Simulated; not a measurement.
InGaAs$_{2}$ (slab)

The calculation's input:

```
crystal:
  lattice:
    - [4.1441162563, 0.0, 0.0]
    - [0.0, 4.1441162563, 0.0]
    - [0.0, 0.0, 25.2156301492]
  atoms:
    - { symbol: In, position: [0.0, 0.0, 0.2974345656] }
    - { symbol: As, position: [0.5, 0.0, 0.3605845054] }
    - { symbol: Ga, position: [0.5, 0.5, 0.4145047678] }
    - { symbol: As, position: [0.0, 0.5, 0.4684250301] }
    - { symbol: In, position: [0.0, 0.0, 0.5315749699] }
    - { symbol: As, position: [0.5, 0.0, 0.5947249097] }
    - { symbol: Ga, position: [0.5, 0.5, 0.6486451721] }
    - { symbol: As, position: [0.0, 0.5, 0.7025654344] }
basis:
  ecutwfc: 420
kpoints:
  mp_grid: { grid: [8, 8, 1] }
hamiltonian:
  xc: pbesol
scf:
  occupations: { method: gaussian, width: 0.1 }
output:
  forces: true
  stress: true
  eigenvalues: true
  write_density: true
  write_potential: true
  elf: true
  volumetric_format: npy
efield:
  axis: 3
  dipole_correction: true
  ramp_width: 0.04
```

Run with:

```sh
dft run input.yaml --threads 1 --pin off --max-ram 2560MiB --backend cpu --events-out ev --progress --plain --runs-dir out
```

Not relaxed (largest force component 0.5 eV/Å).

All numbers below come from DFT PBEsol, scalar-relativistic, plane waves, PAW.

> What can the converged valence pseudo-density and electron localisation function tell about the bonding?

In–As (2.61 Å): ρ is about 0.41 e/Å³ halfway; the ELF is about 0.50 at the midpoint.

> Does the calculation give a band gap?

It has no gap at the Fermi level at this level of theory.

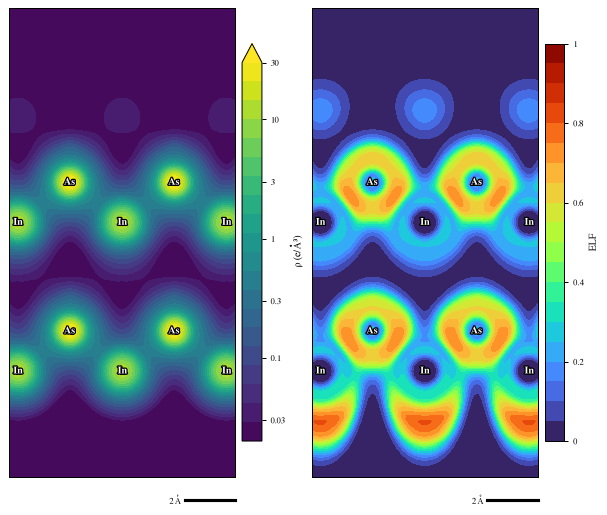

Computed valence pseudo-density and electron localisation function on the (010) plane of the calculation cell, a cut from vacuum to vacuum, in this order. 

In a PAW calculation such maps are meaningful between the atoms, not at the nuclei.

The PBEsol single point behind this (8 atoms in its input) took 92 s (wall time) on one thread of Intel Xeon Platinum 8259CL (Skylake/Cascade Lake), with a peak memory of 0.95 GiB. The host was shared, so the time is rough. The program was a development build.
